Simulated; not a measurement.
Input file:

```
crystal:
  lattice:
    - [1.4899679969, 0.8602334241, 4.7899538005]
    - [-1.4899679969, 0.8602334241, 4.7899538005]
    - [0.0, -1.7204668482, 4.7899538005]
  atoms:
    - { symbol: Cr, position: [0.5, 0.5, 0.5], spin: 3.0 }
    - { symbol: O, position: [0.230918, 0.230918, 0.230918] }
    - { symbol: O, position: [0.769082, 0.769082, 0.769082] }
hamiltonian:
  xc: pbe
  pseudopotentials: { kind: paw }
magnetization:
  spin_polarized: true
kpoints:
  mp_grid: { grid: [10, 10, 10] }
scf:
  occupations: { method: fermi_dirac, width: 0.05 }
output:
  forces: true
  stress: true
  eigenvalues: true
  write_density: true
  write_potential: true
  elf: true
  volumetric_format: npy
```

Run with:

```sh
dft run input.yaml --threads 2 --pin off --max-ram 5120MiB --backend cpu --events-out ev --progress --plain --runs-dir out
```

Below, planes, directions and counts refer to the conventional cell (a = 2.98 Å, b = 2.98 Å, c = 14.37 Å, α = 90.00°, β = 90.00°, γ = 120.00°).

Space group R-3m; a cell that goes back to a database of computed crystals (as listed there, or changed since), not necessarily the ambient phase; not relaxed (largest force 0.3 eV/Å); computed pressure about −8 GPa in this cell; spin-polarised.

All numbers below come from Kohn-Sham DFT of a periodic cell, PBE, built-in PAW.

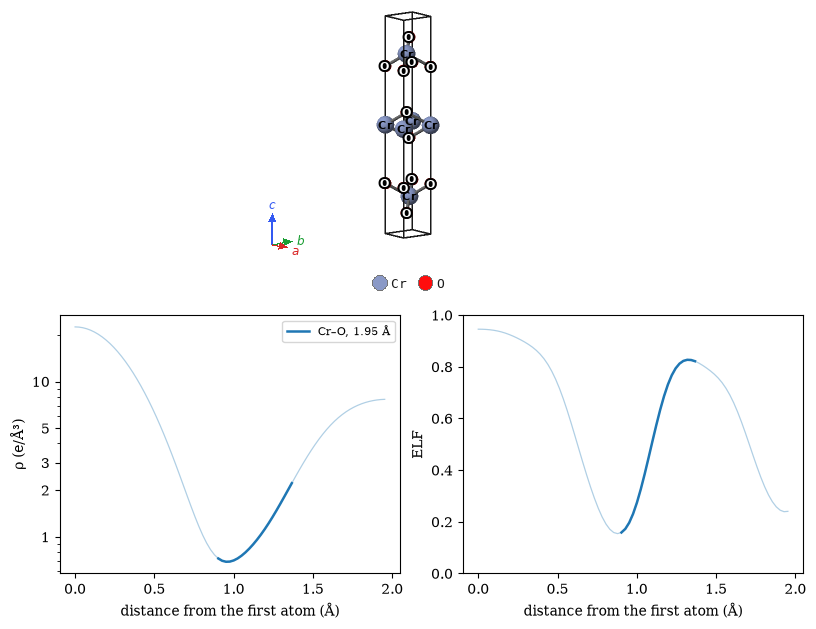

CrO2. Valence pseudo-density and electron localisation function along straight lines between neighbouring atoms. Thin, pale parts lie inside the atomic spheres. The structure is drawn too.

The density is the valence pseudo-density of a PAW calculation; it isn't the true density close to the nuclei.

### What can be read from the curves?

Cr–O (1.95 Å): ρ at the midpoint is about 0.69 e/Å³; the ELF peaks at about 0.85 in the valence shell of O, 0.6 Å from its nucleus, and is about 0.25 at the midpoint; no localised pair shows between them.

Cost: the PBE single point behind this (3 atoms in its input) took 7.9 s of wall time on 2 threads of Arm Neoverse V1, with a peak memory of 0.41 GiB. The host was shared, so the time is rough. The program was a development build.
